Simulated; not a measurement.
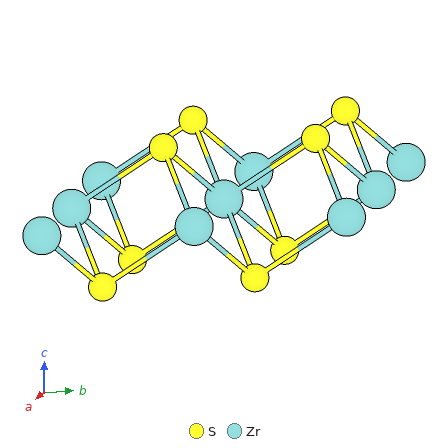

System: ZrS₂ (a slab or sheet, periodic in two directions). The picture shows the slab (repeated in the plane, vacuum cut away).

Structure:
```yaml
crystal:
  lattice:
    - [3.64820, 0.00000, 0.00000]
    - [-1.82410, 3.15940, 0.00000]
    - [0.00000, 0.00000, 31.84280]
  atoms:
    - { symbol: S, position: [0.66667, 0.33333, 0.45419] }
    - { symbol: Zr, position: [0.00000, 0.00000, 0.50000] }
    - { symbol: S, position: [0.33333, 0.66667, 0.54581] }
```

One of the inputs:
```
crystal:
  lattice:
    - [3.6481573382, 0.0, 0.0]
    - [-1.8240786691, 3.2225848705, 0.0]
    - [0.0, 0.0, 31.8428175488]
  atoms:
    - { symbol: S, position: [0.6666666667, 0.3333333333, 0.4541869491] }
    - { symbol: Zr, position: [0.0, 0.0, 0.5] }
    - { symbol: S, position: [0.3333333333, 0.6666666667, 0.5458130509] }
  periodic: [true, true, false]
basis:
  ecutwfc: 420
kpoints:
  mp_grid: { grid: [12, 12, 1] }
  band_path:
    path:
      - [0, 0, 0]
      - [0.5, 0, 0]
      - [0.3333333333333, 0.3333333333333, 0]
      - [0, 0, 0]
    npoints: 8
hamiltonian:
  xc: pbe
  dispersion: d3bj
scf:
  occupations: { method: gaussian, width: 0.02 }
output:
  forces: true
  stress: true
  eigenvalues: true
  write_density: true
  write_potential: true
  elf: true
  volumetric_format: npy
relax:
  adjacent_minimum: "off"
  f_tol: 0.01
  max_steps: 40
```

Command:
```bash
dft run input.yaml --threads 1 --pin off --max-ram 2560MiB --backend cpu --events-out ev --progress --plain --runs-dir out
```

Method: a free-standing sheet under strain in its plane, atoms relaxed at each strain, energy counts from the given unstrained cell, the sheet is isolated along c, plane waves with PAW datasets, Γ-centred k mesh. Level: PBE with D3(BJ), no spin polarisation.

- wave cutoff: 420 eV
- k mesh: 12×12×1
- occupations: Gaussian
- smearing width: 0.02 eV
- boundary: isolated
- strain kind: along y

Predict the energy change against strain. The strain takes the values −2, 0, 2, 5 %.

The energy rises on both sides of the starting structure, which is therefore the lowest of these points. The energy change is 11.53 meV/cell at strain −2 % and 65.02 meV/cell at 5 %; the lowest computed point is at strain 0 % (0.00 meV/cell), and no other minimum shows among the points.

| strain (%) | energy change (meV/cell) |
| --- | --- |
| −2 | 11.53 |
| 0 | 0.00 |
| 2 | 10.90 |
| 5 | 65.02 |

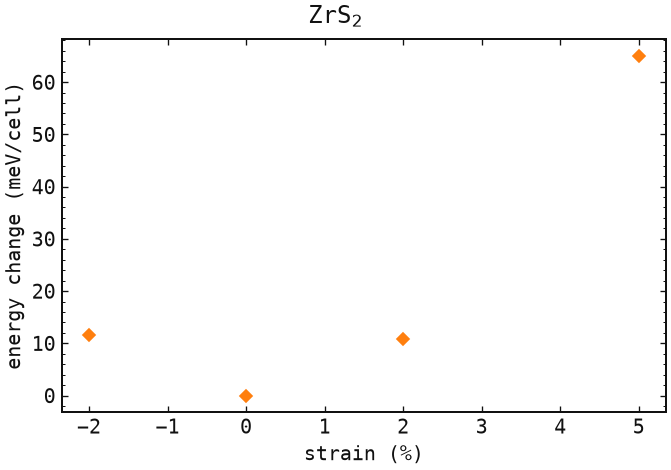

Wall times with 3 atoms in the input: PBE+D3(BJ) cell relaxation, 40 s on one thread of Arm Neoverse V2; PBE+D3(BJ) relaxation (3 runs), 62 to 92 s each on one thread of Arm Neoverse V1. The times give a sense of scale, and aren't a controlled comparison. The hosts were shared, so the times are rough. The program was a development build.
